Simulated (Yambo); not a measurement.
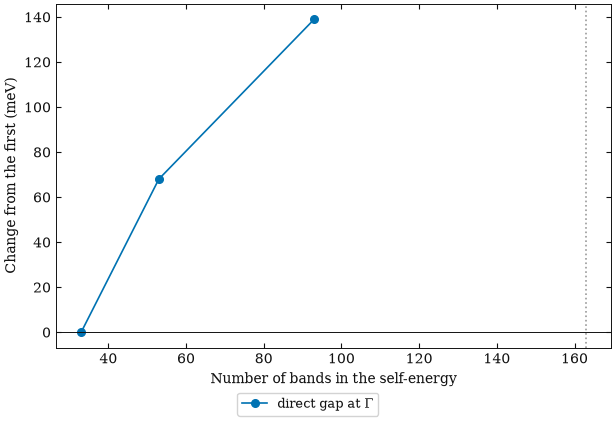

G0W0 gaps of zincblende GaN, space group F-43m, 2 atoms in the primitive cell (cubic a = 4.507 Å) as the number of bands in the self-energy is raised, all else fixed. Method: PBEsol, PseudoDojo 0.4 SR PBEsol stringent, no spin polarisation, no spin-orbit coupling, 6×6×6 k mesh, 1551 eV cutoff, fixed occupations (Yambo 5.3.0).

| number of bands in the self-energy | direct gap at Γ (eV) |
| --- | --- |
| 33 | 2.533 |
| 53 | 2.601 |
| 93 | 2.672 |

> Estimate the values at 163 (dotted line), and the limit.

Lines in 1/N (N being the number of bands in the self-energy) through the last three points give 2.699 eV for the direct gap at Γ. The run gives 2.722 eV. The same form through the last three runs, this one included, points to 2.78 eV in the limit of this setting, but the form missed the last run by 0.02 eV, so that limit is no better.

The usual form of GaN is wurtzite. The settings that aren't varied aren't converged either.

Run times: 4 timed runs behind this (inputs of 2 atoms) needed 84 s to 6.1 min of wall time each, on one thread of Arm Neoverse N1. The hosts were shared with other jobs, which can slow a run. The ground-state runs before Yambo's aren't counted.
